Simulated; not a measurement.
# Calculations on ScAg2

Part 1: Relaxation

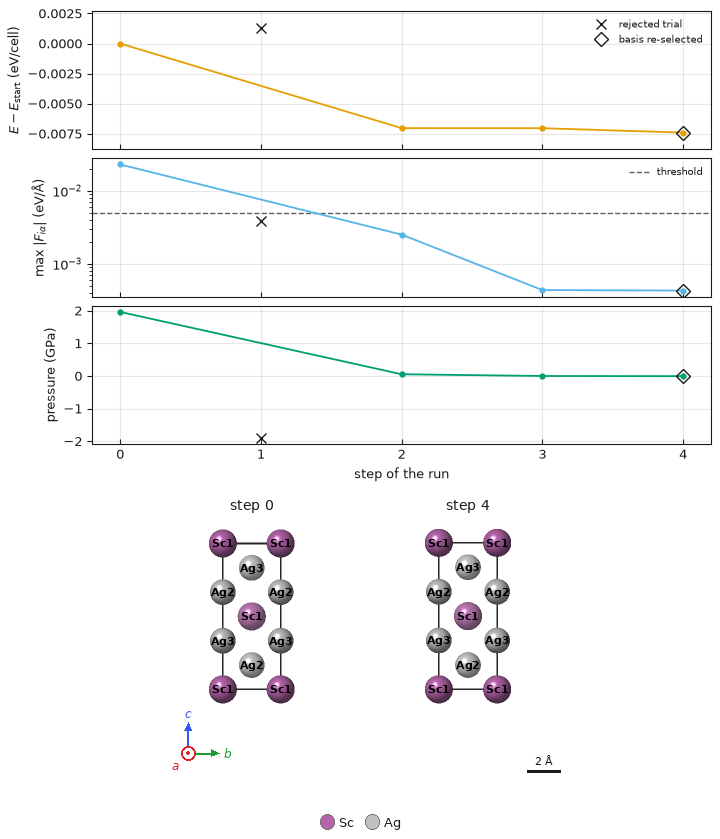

First and last geometry of a relaxation of crystalline ScAg2 (set up in I4/mmm), with the history of the run. The picture is a spheres-only view of the conventional cell (2 times the calculation's cell), seen along the a axis. Lengths and directions refer to the drawn axes.

The calculation used an electronic-structure code, DFT PBE, scalar-relativistic, plane waves, PAW. Set-up: plane-wave cutoff 420 eV; k-point mesh 16 × 16 × 16; occupations gaussian; smearing width 0.1 eV; no spin polarisation; cell and atoms relaxed; force threshold 0.005 eV/Å; at most 80 steps.

**What do the curves and the structures tell?**

It converged. The atoms keep their places relative to the cell (all moves are under 0.005 Å). Cell: a = b 3.538 → 3.568 Å (+0.8 %), c 8.926 → 8.966 Å (+0.4 %). Volume +2.2 %. Among the contacts that change: Ag2–Ag3 2.911 → 2.937 Å, Sc1–Ag2 2.911 → 2.930 Å, Sc1–Ag2 (another image) 2.976 → 2.993 Å, Ag2–Ag3 (another image) 2.975 → 2.981 Å. The space group stays I4/mmm (No. 139). After 2 accepted moves (4 points after the start) the energy has fallen by 7.4 meV per cell of the calculation. Largest force component: 0.023 eV/Å at the start, 0.00043 eV/Å at the end. The pressure goes from 1.96 to −0.01 GPa. The line search rejected the trial step at point 1 of the run, counted from 0. The SCF was repeated once at an unchanged geometry on a basis and grid sized afresh for the cell, which shifted the energy by 0.4 meV per cell of the calculation at most. The run took of the order of 2.4 core-minutes on a shared host.

```csv
step,"E − E(0), meV/atom","largest force component, eV/Å","pressure, GPa","volume, Å³/atom",note
0,0.00,0.0230,1.96,18.625,
1,0.44,0.0039,-1.90,19.466,rejected
2,-2.34,0.0025,0.05,19.015,
3,-2.35,0.0004,0.00,19.027,
4,-2.47,0.0004,-0.01,19.027,"same geometry, new basis"
```

Part 2: Relaxation

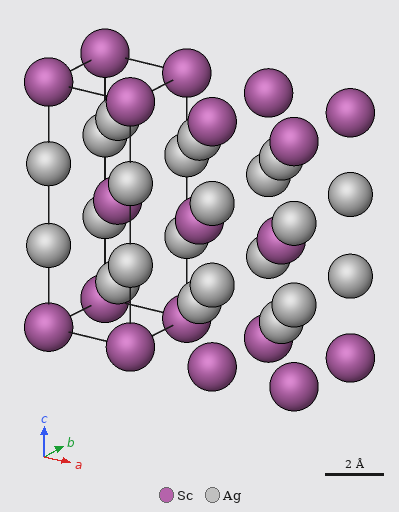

Starting structure of solid ScAg2 (set up in I4/mmm). A spheres-only model of the cell of the calculation, repeated 3 × 1 × 1 with one cell outlined, seen from a free direction.

Case: biaxial strain in the a-b plane of -3.0 %; c and atoms relaxed.

Computed with DFT PBE, scalar-relativistic, plane waves, PAW.

The input:
```yaml
crystal:
  lattice:
    - [3.4612514035, 0.0, 0.0]
    - [0.0, 3.4612514035, 0.0]
    - [0.0, 0.0, 9.1274194563]
  atoms:
    - { symbol: Sc, position: [0.0, 0.0, 0.0] }
    - { symbol: Sc, position: [0.5, 0.5, 0.5] }
    - { symbol: Ag, position: [0.5, 0.5, 0.166593684] }
    - { symbol: Ag, position: [0.0, 0.0, 0.333406316] }
    - { symbol: Ag, position: [0.0, 0.0, 0.666593684] }
    - { symbol: Ag, position: [0.5, 0.5, 0.833406316] }
basis:
  ecutwfc: 420
kpoints:
  mp_grid: { grid: [10, 10, 4] }
hamiltonian:
  xc: pbe
scf:
  occupations: { method: gaussian, width: 0.1 }
output:
  forces: true
  stress: true
  eigenvalues: true
relax:
  adjacent_minimum: "off"
  f_tol: 0.008
  max_steps: 40
  cell: { stress_tol: 0.015, fix: [a, b, gamma] }
```

Predict the outcome.

After 3 accepted moves (4 points after the start) the energy has fallen by 1.1 meV per atom. The largest force component goes from 0.0092 to under 0.0001 eV/Å. The pressure goes from 4.08 to 2.87 GPa. At 1 point the geometry stayed and the basis and grid were re-selected for the new cell (energy shift of 0.1 meV per atom at most each time). The atoms keep their places relative to the cell (all moves are under 0.005 Å). Cell: a = b unchanged at 3.461 Å, c 9.127 → 9.233 Å (+1.2 %). Volume +1.2 %. Among the contacts that change: Ag3–Ag6 3.041 → 3.080 Å, Sc1–Ag4 3.043 → 3.076 Å, Sc1–Ag3 2.881 → 2.892 Å, Ag3–Ag4 2.882 → 2.890 Å. The space group stays I4/mmm (No. 139). The run took of the order of 90 core-seconds on a shared host.

History of the run:

```tsv
step	E − E(0), meV/atom	largest force component, eV/Å	pressure, GPa	volume, Å³/atom	note
0	0.00	0.0092	4.08	18.225	
1	-0.41	0.0057	2.04	18.593	
2	-1.03	0.0006	2.82	18.445	
3	-1.03	0.0000	2.88	18.435	
4	-1.11	0.0000	2.87	18.435	same geometry, new basis
```

After the run, drawn alike:

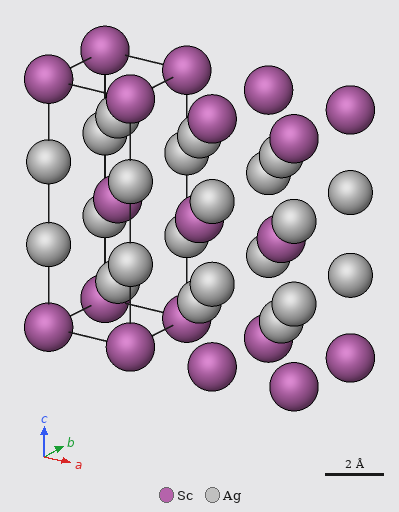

Part 3: Series

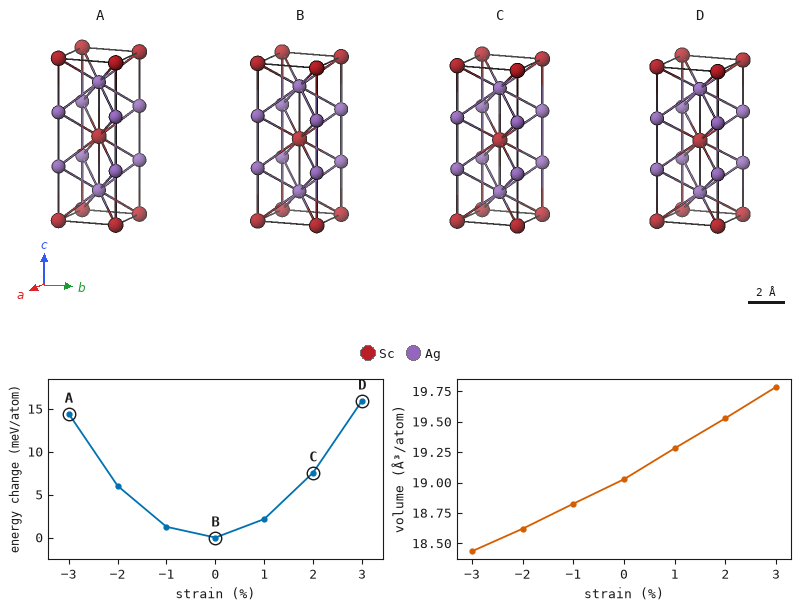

Members of a series of calculations on a crystal of ScAg$_{2}$ (set up in I4/mmm), marked on the first curve. Style: ball-and-stick. Shown: the cell of the calculation, slightly off an axis.

All numbers below come from DFT PBE, scalar-relativistic, plane waves, PAW. (plane-wave cutoff 420 eV; k-point mesh 10 × 10 × 4; occupations gaussian; smearing width 0.1 eV; no spin polarisation)

### Which kind of strain is it, and how does the structure respond?

Biaxial strain in the a–b plane, c and atoms relaxed. A (strain −3.0 %): energy change 14.4 meV/atom, volume 18.44 Å³ per atom. B (strain 0.0 %): energy change 0.0 meV/atom, volume 19.03 Å³ per atom. C (strain 2.0 %): energy change 7.6 meV/atom, volume 19.53 Å³ per atom. D (strain 3.0 %): energy change 16.0 meV/atom, volume 19.79 Å³ per atom. The rest compares A with D. The volume changes by +7.3 %, with a = b 3.461 → 3.675 Å (+6.2 %), c 9.233 → 8.788 Å (−4.8 %). Some distances before and after: Ag–Ag 3.080 → 2.912 Å, Ag–Sc 3.076 → 2.938 Å, Ag–Ag 2.890 → 2.992 Å.
